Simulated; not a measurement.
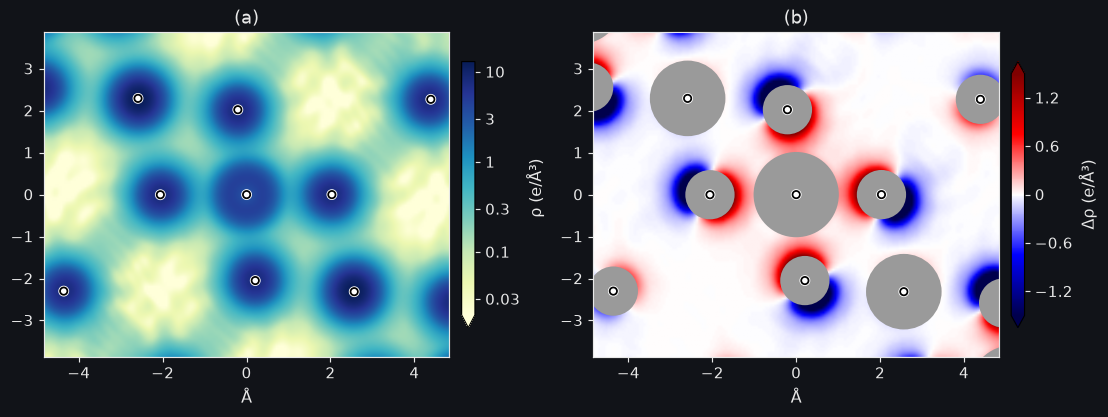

A point defect in Zn3In2O6, in a 44-site supercell (relaxed): (a) valence pseudo-density and (b) its difference from the perfect crystal, on a plane through the defect site (centre) and two of its neighbours; periodic copies of the defect may show near the edges. Circles mark nuclei; grey discs cover the cores in (b).

Host space group R3m; k mesh 2×2×1, Gaussian smearing of 0.05 eV; spin-polarised. The host cell comes from a database of computed structures, not from a measurement. Periodic copies of the defect are only 6.9 Å apart, so its states may overlap. The defect started at one place with small seeded moments; other sites and spin states weren't tried.

Level of theory: DFT PBE, scalar-relativistic, plane waves, PAW.

> Which defect is it: interstitial Li, Ta on an indium site or a zinc vacancy?

Ta on an indium site: the site holds an atom whose density differs from that of its host twins. Counted by group (filled d shells left out), the cell holds 2 valence electrons more than the perfect one, and no moment.

Run times: 3.6 min (neutral defect) and 9.2 s (perfect supercell), on 4 threads of Arm Neoverse V1 (shared host).
